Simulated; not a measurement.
**AlGaAs2: 8 runs along one coordinate**

System: AlGaAs2 (P1, 4 atoms in the cell).
Method: DFT r2SCAN, scalar-relativistic, plane waves, PAW, no spin polarisation.

The 8 runs differ only in the geometry, by a shift of atoms along one path in a fixed cell. The shift s is measured from run 5: As4 moves along the Cartesian direction (1.00, 0.00, 0.00), and Al1, Ga2 and As3 with it in fixed proportion. The structure derives from a Materials Project entry.

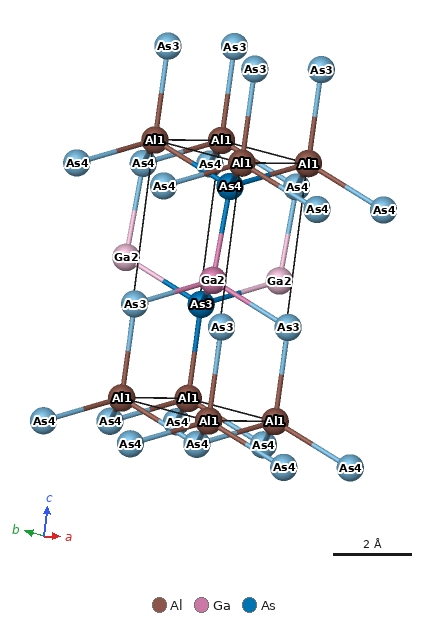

Figure 1. The structure of run 5 (ball-and-stick view of the cell of the calculation, set on other vectors, seen at an oblique angle; neighbours outside the cell are drawn fainter; atoms are numbered from 1 in the order of the input). An atom can appear more than once, as a periodic image.

## Input of run 5
```yaml
crystal:
  lattice:
    - [2.0056614335, 1.1579691685, 6.5458783057]
    - [-2.0056614335, 1.1579691685, 6.5458783057]
    - [0.0, -2.3159383371, 6.5458783057]
  atoms:
    - { symbol: Al, position: [1.0180808171, 0.9814369429, 0.99975888] }
    - { symbol: Ga, position: [0.4865223115, 0.5137355885, 0.50012895] }
    - { symbol: As, position: [0.1122113937, 0.1374770863, 0.12484424] }
    - { symbol: As, position: [0.6439660039, 0.6065718561, 0.62526893] }
basis:
  ecutwfc: 500
kpoints:
  mp_grid: { grid: [12, 12, 12] }
hamiltonian:
  xc: r2scan
scf:
  occupations: { method: gaussian, width: 0.05 }
output:
  forces: true
  stress: true
  eigenvalues: true
```

Command:
```bash
dft run input.yaml --threads 2 --pin off --max-ram 5120MiB --backend cpu --events-out ev --progress --plain --runs-dir out
```

Lattice vectors (Å) and fractional positions of run 5:
```
   2.005661    1.157969    6.545878
  -2.005661    1.157969    6.545878
   0.000000   -2.315938    6.545878
Al  1.018081  0.981437  0.999759
Ga  0.486522  0.513736  0.500129
As  0.112211  0.137477  0.124844
As  0.643966  0.606572  0.625269
```

Run 4 differs from it as follows:
```diff
-    - { symbol: Al, position: [1.0180808171, 0.9814369429, 0.99975888] }
-    - { symbol: Ga, position: [0.4865223115, 0.5137355885, 0.50012895] }
-    - { symbol: As, position: [0.1122113937, 0.1374770863, 0.12484424] }
-    - { symbol: As, position: [0.6439660039, 0.6065718561, 0.62526893] }
+    - { symbol: Al, position: [1.0119735047, 0.9875442553, 0.99975888] }
+    - { symbol: Ga, position: [0.4910578577, 0.5092000423, 0.50012895] }
+    - { symbol: As, position: [0.1164223425, 0.1332661375, 0.12484424] }
+    - { symbol: As, position: [0.6377336459, 0.6128042141, 0.62526893] }
```

## Results, with one run withheld

```csv
run,shift s of As4 (Å),"free energy per atom, from the lowest run given (meV)",pressure (GPa),gap on the mesh (eV),force along the path (eV/Å)
1,−0.2750,16.29,−0.23,1.26,0.683
2,−0.1750,3.78,−0.01,1.33,0.325
3,−0.0500,0.00,0.07,1.34,−0.080
4,−0.0250,?,?,?,?
5,0.0000,2.01,0.03,1.34,−0.242
6,0.0500,6.08,−0.05,1.32,−0.411
7,0.0750,8.92,−0.11,1.31,−0.498
8,0.1000,12.32,−0.17,1.29,−0.589
```

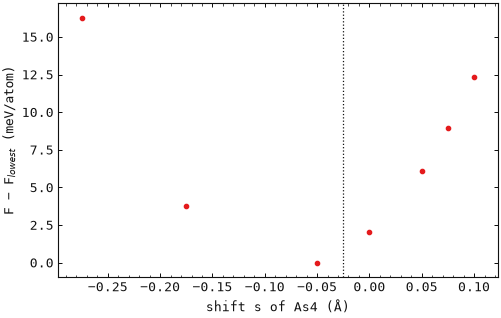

Figure 2. Free energy per atom of the runs given; the dotted line marks run 4.

Estimate the energy of run 4 from the others.

A cubic polynomial in the coordinate, fitted to the 7 runs given, misses them by at most 0.06 meV per atom. With x = s + 0.0393, it reads F = 0.21409 + 29.577 x + 411.37 x² − 14.133 x³ (meV per atom). At run 4 it gives 0.72 meV per atom, and the run itself gives 0.75. The slope of the fit gives a force −dF/ds of −0.165 eV/Å along the path (summed over the atoms that move), and the printed forces give −0.161 eV/Å. The fit has its minimum at s = −0.0752 Å. The gap on the mesh lies between 1.26 eV (run 1) and 1.34 eV (run 3); run 4 has 1.34 eV. These are gaps of this functional on this mesh, which can miss the band edges; they aren't the measured gap.

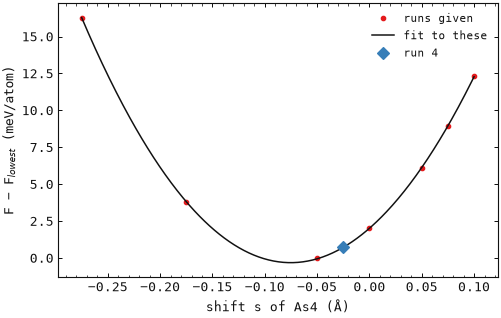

Figure 3. The fit and the withheld run.

## Output, shortened to warnings, some set-up lines, iterations and results (run 4)
```
Basis set: ecut = 500 eV, 2309 PW (Γ), FFT grids on a1−a3, a2−a3, a3, exchange–correlation on 120×120×216 points (64 copies of the dense FFT grid, shifted against one another)
Symmetry: 1 space group operations
k-points: 868 of 1728 (time reversal used)
Initial density: superposition of atomic densities (neutral atoms: chi_scale 0, normalization atom), corrected by the library's trained network
[...]
SCF iter   1: F=—  HF=-14061.958068 eV  |F-HF|=—  |Δ(HF+E_count)|=         —  Δρ=6.08e-3  dr2=2.49e-2  dr2_τ=1.31e-2  ethr=1.77e-3  ⟨swp⟩=6.2  Hψ=107094  notcnv=0
SCF iter   2: F=—  HF=-14061.986567 eV  |F-HF|=—  |Δ(HF+E_count)|=   2.85e-2  Δρ=2.02e-3  dr2=4.63e-3  dr2_τ=5.77e-5  ethr=5.41e-5  ⟨swp⟩=2.0  Hψ=54700  notcnv=0  defer=868
SCF iter   3: F=—  HF=-14061.985837 eV  |F-HF|=—  |Δ(HF+E_count)|=   7.30e-4  Δρ=1.51e-3  dr2=1.79e-3  dr2_τ=1.25e-5  ethr=1.01e-5  ⟨swp⟩=2.0  Hψ=29409  notcnv=0
SCF iter   4: F=—  HF=-14061.985733 eV  |F-HF|=—  |Δ(HF+E_count)|=   1.04e-4  Δρ=2.56e-4  dr2=5.14e-5  dr2_τ=1.86e-6  ethr=3.89e-6  ⟨swp⟩=3.0  Hψ=43264  notcnv=0
SCF iter   5: F=—  HF=-14061.985721 eV  |F-HF|=—  |Δ(HF+E_count)|=   1.22e-5  Δρ=1.29e-4  dr2=1.35e-5  dr2_τ=2.51e-7  ethr=1.12e-7  ⟨swp⟩=2.0  Hψ=43400  notcnv=0
SCF iter   6: F=—  HF=-14061.985726 eV  |F-HF|=—  |Δ(HF+E_count)|=   4.97e-6  Δρ=3.69e-5  dr2=2.16e-6  dr2_τ=2.31e-8  ethr=2.94e-8  ⟨swp⟩=2.2  Hψ=30595  notcnv=0
SCF iter   7: F=—  HF=-14061.985726 eV  |F-HF|=—  |Δ(HF+E_count)|=   5.47e-7  Δρ=1.08e-5  dr2=1.72e-7  dr2_τ=9.82e-10  ethr=4.69e-9  ⟨swp⟩=2.0  Hψ=28976  notcnv=0
SCF iter   8: F=-14061.985726 eV  HF=-14061.985726 eV  |F-HF|=5.16e-9  |Δ(HF+E_count)|=   5.12e-8  Δρ=2.77e-6  dr2=9.72e-9  dr2_τ=1.66e-10  ethr=2.17e-10  ⟨swp⟩=5.2  Hψ=96798 …
SCF 1 converged in 8 iterations: F = -14061.985726 eV  dr2 = 9.72e-9
SCF converged after 8 iterations
Free energy (F): -14061.985726 eV
Harris-Foulkes:  -14061.985726 eV  (|F-HF|=5.16e-9)
Internal energy: -14061.985726 eV  (E = F + TS)
E sigma→0 (E₀):  -14061.985726 eV
Fermi energy:    7.630851 eV
--- Per-component energies (eV) ---
  E_band       = -618.753360
  E_kinetic    = 345.248812
  E_local      = -6400.731887  (includes V_loc(G=0)·N_el)
  E_nonlocal   = -902.933475
  E_hartree    = 3288.049660
  E_xc         = -247.720674
  E_vxc        = -259.426907  (∫ρ·V_xc dr)
  E_paw        = -6173.452715  (= ΣΔE_a)
  E_vpaw       = 9.943365  (= ΣTr[D̂ρ^β])
  E_aug_tail   = -0.000051  (compensation charges beyond the density's cutoff)
  E_vtau       = 13.047613  (kinetic-family band-sum trace: ∫τ·v_τ [+ j·A + Jᵃ·Aᵃ] dr)
  E_ewald      = -3966.817403
  E_core_change = -3.627993  (= ΣΔE_core)
  E_smearing   = -0.000000  (= −TS)
  E_closure    = 0.000000  (closes the sum)
  Σ components = -14061.985726   (vs F -14061.985726, Δ=0.00e0)
--- Forces (eV/Å), atoms counted from 1 ---
  atom   1  Al    -0.02474609    -0.00034392    -0.01292770
  atom   2  Ga     0.04731156    -0.00066161     0.02231033
  atom   3  As     0.04732605     0.00065671     0.00541457
  atom   4  As    -0.06989055     0.00034660    -0.01478881
  max |Σ_I F_I| component: 8.39e-6 eV/Å
--- Stress (GPa, compression-positive) ---
        0.034210      -0.027871       0.000976
       -0.027868       0.056850      -0.006917
        0.000975      -0.006936       0.065115
  P = ⅓ Tr σ = 0.0521 GPa (0.521 kbar)
```

Time and hardware: 8 timed runs behind this (r2SCAN single point; inputs of 4 atoms) needed 82 to 85 s of wall time each (median 84 s), on 2 threads of Intel Xeon 6975P-C (Granite Rapids). The hosts were shared, and the program was a development build.
